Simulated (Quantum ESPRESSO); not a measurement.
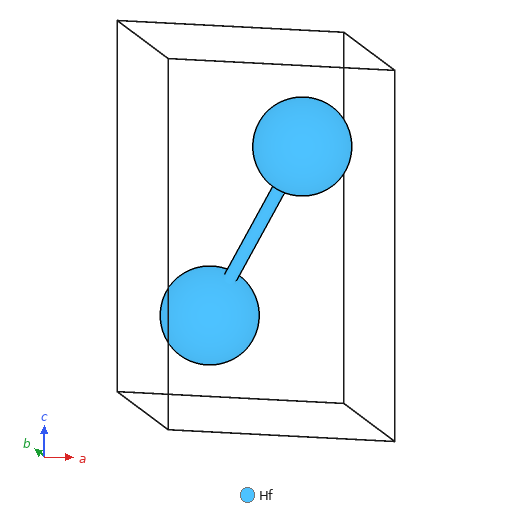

System: Hf, space group P6_3/mmc (No. 194). The picture shows the conventional cell.

Input file:
```
&CONTROL
  calculation = 'scf'
  prefix = 'pwscf'
  outdir = './tmp'
  pseudo_dir = './pseudo'
  tprnfor = .true.
  tstress = .true.
  disk_io = 'nowf'
/
&SYSTEM
  ibrav = 0
  nat = 2
  ntyp = 1
  ecutwfc = 60
  nbnd = 19
  occupations = 'smearing'
  smearing = 'fd'
  degauss = 0.00367493
/
&ELECTRONS
  conv_thr = 4d-10
  electron_maxstep = 120
  mixing_beta = 0.5
/
ATOMIC_SPECIES
Hf   178.4900 Hf-sp.oncvpsp.upf
CELL_PARAMETERS angstrom
   3.1967000000    0.0000000000    0.0000000000
  -1.5983500000    2.7684234083    0.0000000000
   0.0000000000    0.0000000000    5.0578000000
ATOMIC_POSITIONS crystal
Hf     0.6666666667    0.3333333333    0.7500000000
Hf     0.3333333333    0.6666666667    0.2500000000
K_POINTS automatic
10 10 5 0 0 0
```

Run as:
```bash
OMP_NUM_THREADS=1 pw.x -in pw.in > pw.out
```

How it was computed, with Quantum ESPRESSO 7.5: plane-wave DFT, no spin polarisation; energies at scaled volumes of the given cell, shape and fractions fixed, counted from the fit's minimum, third-order Birch-Murnaghan fit. Level: PBE.

```tsv
setting	value
k mesh	10×10×5
occupations	Fermi–Dirac
smearing width	0.05 eV
potentials	SSSP 1.3 efficiency PBE
wave cutoff	816.3 eV
density cutoff	3265 eV
```

What does the calculation give for the energy and pressure against volume? The volume takes the values 21.04, 21.49, 21.93, 22.38, 22.83, 23.28, 23.72 Å³/atom.

A third-order Birch–Murnaghan fit gives V0 = 22.52 Å³/atom, B0 = 108 GPa and B′ = 3.5. The energy is 36.30 meV/atom at volume 21.04 Å³/atom and 20.18 meV/atom at 23.72 Å³/atom; the lowest computed point is at volume 22.38 Å³/atom (0.27 meV/atom). The pressure falls from 8.26 GPa at volume 21.04 Å³/atom to −5.15 GPa at 23.72 Å³/atom, and changes sign near 22.52 Å³/atom.

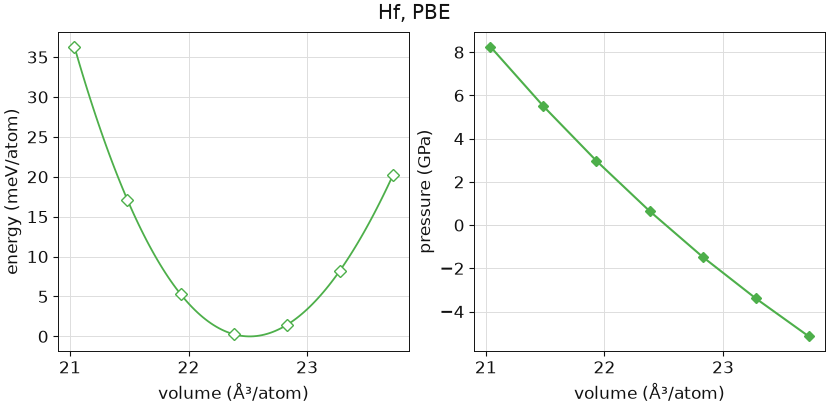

Keep in mind: the atomic fractions, and in a volume scan the shape, are frozen while scaling, which makes layered, chain and framework solids too stiff.

Run time: a run of the PBE equation of state behind this (2 atoms in its input) took 2.5 min of wall time on one thread of Arm Neoverse V2. The host was shared, so the time is rough.
